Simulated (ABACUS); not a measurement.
## Single-point calculation at one volume of an equation of state, with input and output: Ni (part 1 of 2)

System: Ni (Fm-3m, 1 atom in the cell).
Method: Kohn-Sham DFT of a periodic cell, PBE, PseudoDojo NC SR 0.4.1 PBE standard, spin-polarised (ABACUS 3.10.1).

The structure derives from a Materials Project entry. It belongs to a series of runs on one base structure; here: volume scaled by 0.98.

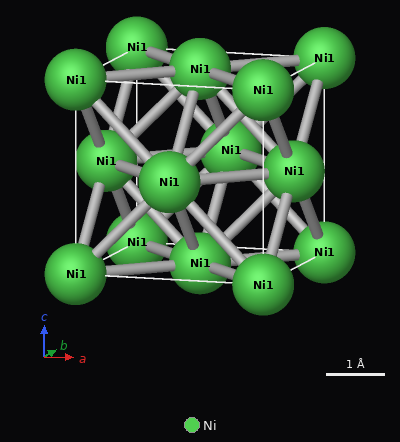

*The input geometry (ball-and-stick view of the cell 4 times as large as that of the calculation, set on its symmetry axes, seen slightly off an axis; atoms are numbered from 1 in the order of the input).*

Summary:

- outcome: converged
- space group (tolerance 0.01 Å): Fm-3m (225)
- electrons treated: 18
- free energy: −4565.7673 eV
- Fermi energy: 19.971 eV
- gap on the k-point mesh: none (metallic)
- net moment of the cell: 0.63 μB
- integrated absolute moment: 0.72 μB
- pressure: 14.17 GPa
- largest force (length of the vector): under 0.001 eV/Å
- hardware: 4 threads of AMD EPYC (Zen 3), 24 GiB of memory available, shared host

Remarks:

Points of doubt noted for this run: home made orbitals. The cell is under a pressure of 14.2 GPa at this level, so it is not at its equilibrium volume.

Input:
```
INPUT_PARAMETERS
suffix              Ni
calculation         scf
basis_type          lcao
pseudo_dir          ./
orbital_dir         ./
symmetry            1
dft_functional      pbe
ecutwfc             100
pseudo_rcut         10
nspin               2
nbands              14
ks_solver           genelpa
smearing_method     fd
smearing_sigma      0.00367493
scf_thr             1e-07
scf_nmax            100
mixing_type         broyden
mixing_beta         0.4
cal_force           1
cal_stress          1
out_mul             1
```

File STRU:
```
ATOMIC_SPECIES
Ni 58.6934 Ni.upf

NUMERICAL_ORBITAL
Ni_confined-atom_7au_4s3p3d1f.orb

LATTICE_CONSTANT
1.8897261246

LATTICE_VECTORS
0.0000000000 1.7259110183 1.7259110183
1.7259110183 0.0000000000 1.7259110183
1.7259110183 1.7259110183 0.0000000000

ATOMIC_POSITIONS
Direct

Ni
0.0
1
0.0000000000 0.0000000000 0.0000000000 1 1 1 mag 1
```

File KPT:
```
K_POINTS
0
Gamma
13 13 13 0 0 0
```

Command:
```bash
OMP_NUM_THREADS=1 mpirun -np 4 abacus > log
```

Output:
```
ABACUS v3.10.1

               Atomic-orbital Based Ab-initio Computation at UStc

 ------------------------------------------------------------------------------------

 READING GENERAL INFORMATION
                           global_out_dir = OUT.Ni/
                           global_in_card = INPUT
                               pseudo_dir = ./
                              orbital_dir = ./
                                    DSIZE = 4
                                    GSIZE = 1

 READING UNITCELL INFORMATION
                                    ntype = 1
                  lattice constant (Bohr) = 1.88973
              lattice constant (Angstrom) = 1

 READING ATOM TYPE 1
                               atom label = Ni
                      L=0, number of zeta = 4
                      L=1, number of zeta = 3
                      L=2, number of zeta = 3
                      L=3, number of zeta = 1
             number of atom for this type = 1
               magnetization of element 1 = 1

                        TOTAL ATOM NUMBER = 1
DIRECT COORDINATES
    atom                   x                   y                   z     mag                  vx                  vy                  vz
taud_Ni1            0.0000000000        0.0000000000        0.0000000000  1.0000        0.0000000000        0.0000000000        0.0000000000

                          Volume (Bohr^3) = 69.3876
                             Volume (A^3) = 10.2822

 Lattice vectors: (Cartesian coordinate: in unit of a_0)
                   +0            +1.72591            +1.72591
             +1.72591                  +0            +1.72591
             +1.72591            +1.72591                  +0
 Reciprocal vectors: (Cartesian coordinate: in unit of 2 pi/a_0)
            -0.289702           +0.289702           +0.289702
            +0.289702           -0.289702           +0.289702
            +0.289702           +0.289702           -0.289702
 The esolver type has been set to : ksdft_lcao

                PAO radial cut off (Bohr) = 10

 Read in pseudopotential file is Ni.upf
                     pseudopotential type = NC
          exchange-correlation functional = PBE
                 nonlocal core correction = 1
                        valence electrons = 18
                                     lmax = 2
                           number of zeta = 4
                     number of projectors = 6
                           L of projector = 0
                           L of projector = 0
                           L of projector = 1
                           L of projector = 1
                           L of projector = 2
                           L of projector = 2
     initial pseudo atomic orbital number = 10
 The readin total magnetization is 1

 SETUP THE ELECTRONS NUMBER
            electron number of element Ni = 18
      total electron number of element Ni = 18
            AUTOSET number of electrons:  = 18
                           occupied bands = 9
                                   NLOCAL = 35
                                   NBANDS = 14
                                   NBANDS = 14
                                   NLOCAL = 35

%%%%%%%%%%%%%%%%%%%%%%%%%%%%%%%%%%%%%%%%%%%%%%%%%%%%%%%%%%%%%%%%%%%%%%%%%%%%%%%%%%%%%%%%%%%%%%%%%%%%%%%%%%
 Warning: the number of valence electrons in pseudopotential > 10 for Ni: [Ar] 3d8 4s2
 Pseudopotentials with additional electrons can yield (more) accurate outcomes, but may be less efficient.
 If you're confident that your chosen pseudopotential is appropriate, you can safely ignore this warning.
%%%%%%%%%%%%%%%%%%%%%%%%%%%%%%%%%%%%%%%%%%%%%%%%%%%%%%%%%%%%%%%%%%%%%%%%%%%%%%%%%%%%%%%%%%%%%%%%%%%%%%%%%%

 SETUP THE PLANE WAVE BASIS
 energy cutoff for charge/potential (unit:Ry) = 400
            fft grid for charge/potential = [ 30, 30, 30 ]
                        fft grid division = [ 2, 2, 2 ]
        big fft grid for charge/potential = [ 15, 15, 15 ]
                                     nbxx = 900
                                     nrxx = 7200

 SETUP PLANE WAVES FOR CHARGE/POTENTIAL
                    number of plane waves = 9377
                         number of sticks = 583

 PARALLEL PW FOR CHARGE/POTENTIAL
     PROC   COLUMNS(POT)             PW
        1            145           2342
        2            146           2345
        3            146           2345
        4            146           2345
 --------------- sum -------------------
        4            583           9377
                            number of |g| = 141
                                  max |g| = 35.9209
                                  min |g| = 0.251782

----------- Double Check Mixing Parameters Begin ------------
mixing_type: broyden
mixing_beta: 0.4
mixing_gg0: 1
mixing_gg0_min: 0.1
mixing_beta_mag: 1.6
mixing_gg0_mag: 0
mixing_ndim: 8
----------- Double Check Mixing Parameters End ------------

 LATTICE VECTORS: (CARTESIAN COORDINATE: IN UNIT OF A0)
                   +0            +1.72591            +1.72591
             +1.72591                  +0            +1.72591
             +1.72591            +1.72591                  +0
                       right hand lattice = 1
                                   NORM_A = 2.44081
                                   NORM_B = 2.44081
                                   NORM_C = 2.44081
                           ALPHA (DEGREE) = 60
                           BETA  (DEGREE) = 60
                           GAMMA (DEGREE) = 60

 The lattice vectors have been changed (STRU_SIMPLE.cif)

(for optimal symmetric configuration:)
                             BRAVAIS TYPE = 3
                     BRAVAIS LATTICE NAME = 03. Cubic F (face-centered)
                                    ibrav = 3
                                    IBRAV = 3
                                  BRAVAIS = FACE CENTERED CUBIC
                       LATTICE CONSTANT A = 3.45182
Original cell was already a primitive cell.
                        ROTATION MATRICES = 48
              PURE POINT GROUP OPERATIONS = 48
                   SPACE GROUP OPERATIONS = 48
                              POINT GROUP = O_h
               POINT GROUP IN SPACE GROUP = O_h

 SETUP K-POINTS
                                    nspin = 2
                   Input type of k points = Monkhorst-Pack(Gamma)
                                   nkstot = 2197
                       right hand lattice = 1
(for reciprocal lattice: )
                             BRAVAIS TYPE = 2
                     BRAVAIS LATTICE NAME = 02. Cubic I (body-centered)
                                    ibrav = 2
                       right hand lattice = 1
(for k-lattice: )
                             BRAVAIS TYPE = 2
                     BRAVAIS LATTICE NAME = 02. Cubic I (body-centered)
                                    ibrav = 2
                       right hand lattice = 1
                        ROTATION MATRICES = 48
                               nkstot_ibz = 84
K-POINTS REDUCTION ACCORDING TO SYMMETRY
     IBZ    DIRECT_X    DIRECT_Y    DIRECT_Z  WEIGHT  ibz2bz
       1  0.00000000  0.00000000  0.00000000  0.0005       0
       2  0.07692308  0.07692308  0.07692308  0.0036       1
       3  0.15384615  0.15384615  0.15384615  0.0036       2
       4  0.23076923  0.23076923  0.23076923  0.0036       3
       5  0.30769231  0.30769231  0.30769231  0.0036       4
       6  0.38461538  0.38461538  0.38461538  0.0036       5
       7  0.46153846  0.46153846  0.46153846  0.0036       6
       8  0.07692308  0.07692308  0.00000000  0.0027      14
       9  0.15384615  0.15384615  0.07692308  0.0109      15
      10  0.23076923  0.23076923  0.15384615  0.0109      16
      11  0.30769231  0.23076923  0.30769231  0.0109      17
      12  0.38461538  0.38461538  0.30769231  0.0109      18
      13  0.46153846  0.46153846  0.38461538  0.0109      19
      14  0.46153846  0.46153846 -0.46153846  0.0109      20
      15  0.46153846  0.38461538  0.38461538  0.0109      21
      16  0.38461538  0.30769231  0.30769231  0.0109      22
      17  0.30769231  0.23076923  0.23076923  0.0109      23
      18  0.23076923  0.15384615  0.15384615  0.0109      24
      19  0.15384615  0.07692308  0.07692308  0.0055      25
      20  0.15384615  0.15384615  0.00000000  0.0027      28
      21  0.23076923  0.23076923  0.07692308  0.0109      29
      22  0.30769231  0.15384615  0.30769231  0.0109      30
      23  0.38461538  0.38461538  0.23076923  0.0109      31
      24  0.46153846  0.46153846  0.30769231  0.0109      32
      25 -0.38461538  0.46153846  0.46153846  0.0109      33
      26  0.38461538  0.38461538 -0.46153846  0.0109      34
      27  0.46153846  0.30769231  0.30769231  0.0109      35
      28  0.38461538  0.23076923  0.23076923  0.0109      36
      29  0.30769231  0.15384615  0.15384615  0.0055      37
      30  0.23076923  0.23076923  0.00000000  0.0027      42
[... 54 further k points ...]

                               nkstot now = 84
[... K-POINTS DIRECT COORDINATES: 84 rows ...]

           k-point number in this process = 84
       minimum distributed K point number = 84
[... stars of the k points ...]
                             nks(nspin=2) = 168
                          nkstot(nspin=2) = 168

[... K-POINTS CARTESIAN COORDINATES: 168 rows ...]

[... K-POINTS DIRECT COORDINATES: 168 rows ...]

 SETUP PLANE WAVES FOR WAVE FUNCTIONS
     energy cutoff for wavefunc (unit:Ry) = 100
              fft grid for wave functions = [ 30, 30, 30 ]
                    number of plane waves = 1807
                         number of sticks = 199

 PARALLEL PW FOR WAVE FUNCTIONS
     PROC   COLUMNS(POT)             PW
        1             50            453
        2             49            451
        3             50            451
        4             50            452
 --------------- sum -------------------
        4            199           1807

 SET NONLOCAL PSEUDOPOTENTIAL PROJECTORS
 max number of nonlocal projetors among all species is 6

 -------------------------------------------
 SELF-CONSISTENT
 -------------------------------------------

 SETUP SEARCHING RADIUS FOR PROGRAM TO SEARCH ADJACENT ATOMS
                  longest orb rcut (Bohr) = 7
   longest nonlocal projector rcut (Bohr) = 1.7
                     search radius (Bohr) = 17.4
              searching radius is (Bohr)) = 17.4
         searching radius unit is (Bohr)) = 1.89
                         PeriodicBoundary = 1
                        Radius(unit:lat0) = 9.21
                                   glayer = [ 6, 6, 6 ]
                             glayer_minus = [ 5, 5, 5 ]

Find the coordinate range of the input atom(unit:lat0).
                                  min_tau = [ -17.3, -17.3, -17.3 ]
                                  max_tau = [ 17.3, 17.3, 17.3 ]
                                BoxNumber = [ 11, 11, 11 ]

 SETUP EXTENDED REAL SPACE GRID FOR GRID INTEGRATION
                          real space grid = [ 30, 30, 30 ]
                 big cell numbers in grid = [ 15, 15, 15 ]
             meshcell numbers in big cell = [ 2, 2, 2 ]
                        extended fft grid = [ 28, 28, 28 ]
                dimension of extened grid = [ 72, 72, 72 ]
                            UnitCellTotal = 125
              Atom number in sub-FFT-grid = 1
    Local orbitals number in sub-FFT-grid = 35
                                ParaV.nnr = 80676
                                 init_chg = atomic

 LCAO ALGORITHM --------------- ION=   1  ELEC=   1--------------------------------
          total magnetism (Bohr mag/cell) = 0.651775
       absolute magnetism (Bohr mag/cell) = 0.694738
                        nelec for spin up = 9.32589
                      nelec for spin down = 8.67411

 Density error is 0.0219843278227
----------------------------------------------------------
     Energy           Rydberg                 eV
----------------------------------------------------------
 E_KohnSham     -335.5763314057      -4565.7502210543
 E_Harris       -335.2018371194      -4560.6549648923
 E_Fermi        1.4647122326         19.9284322939
----------------------------------------------------------

 LCAO ALGORITHM --------------- ION=   1  ELEC=   2--------------------------------
          total magnetism (Bohr mag/cell) = 0.616461
       absolute magnetism (Bohr mag/cell) = 0.71412
                        nelec for spin up = 9.30823
                      nelec for spin down = 8.69177

 Density error is 0.0117729958596
----------------------------------------------------------
     Energy           Rydberg                 eV
----------------------------------------------------------
 E_KohnSham     -335.5776118779      -4565.7676427722
 E_Harris       -335.6487658350      -4566.7357420242
 E_Fermi        1.4649897637         19.9322082974
----------------------------------------------------------

 LCAO ALGORITHM --------------- ION=   1  ELEC=   3--------------------------------
          total magnetism (Bohr mag/cell) = 0.629836
       absolute magnetism (Bohr mag/cell) = 0.718644
                        nelec for spin up = 9.31492
                      nelec for spin down = 8.68508

 Density error is 0.00485826160979
----------------------------------------------------------
     Energy           Rydberg                 eV
```
